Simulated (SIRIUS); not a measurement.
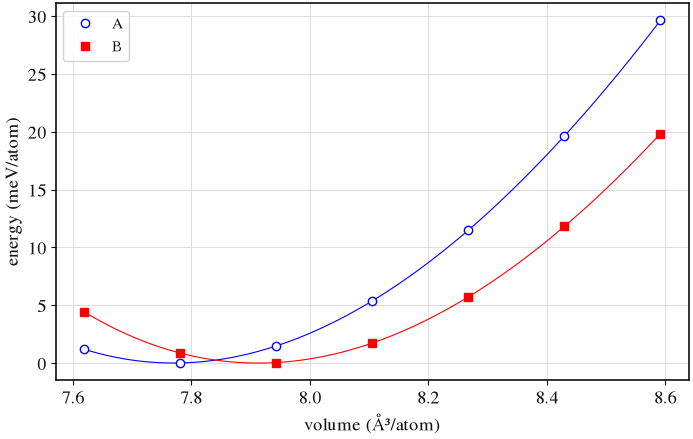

The figure compares two calculations of the energy against volume, each curve from its own zero. The first is for Be, space group P6_3/mmc (No. 194).

The cell holds 2 atoms.

Calculation (SIRIUS 7.12.0): all-electron LAPW DFT, no spin polarisation; energies at scaled volumes of the given cell, shape and fractions fixed, counted from the fit's minimum, third-order Birch-Murnaghan fit. Level: PBE with D4.

- k mesh: 13×13×8
- occupations: Fermi–Dirac
- smearing width: 0.05 eV
- potentials: all electron FP LAPW
- program settings: basis apw+lo standard, gk cutoff 3.42 1/bohr, pw cutoff 20 1/bohr

In the second, the level changes from PBE with D4 to PBE.

Q: Which of A and B is the second calculation, and what did the change do?

A: B. The equilibrium volume rises from 7.77 to 7.91 Å³/atom (+1.8 %) and the bulk modulus falls from 126 to 123 GPa (−2.4 %).

For both, limits of the calculation: the atomic fractions, and in a volume scan the shape, are frozen while scaling, which makes layered, chain and framework solids too stiff.

V0 and the bulk modulus come from third-order Birch–Murnaghan fits.

Wall-clock times with 2 atoms in the input: PBE equation of state, 2.2 min; PBE+D4 equation of state, 2.5 min. They ran on one thread of AMD EPYC 7R43 (Zen 3). This isn't a like-for-like benchmark. The hosts were shared with other jobs.
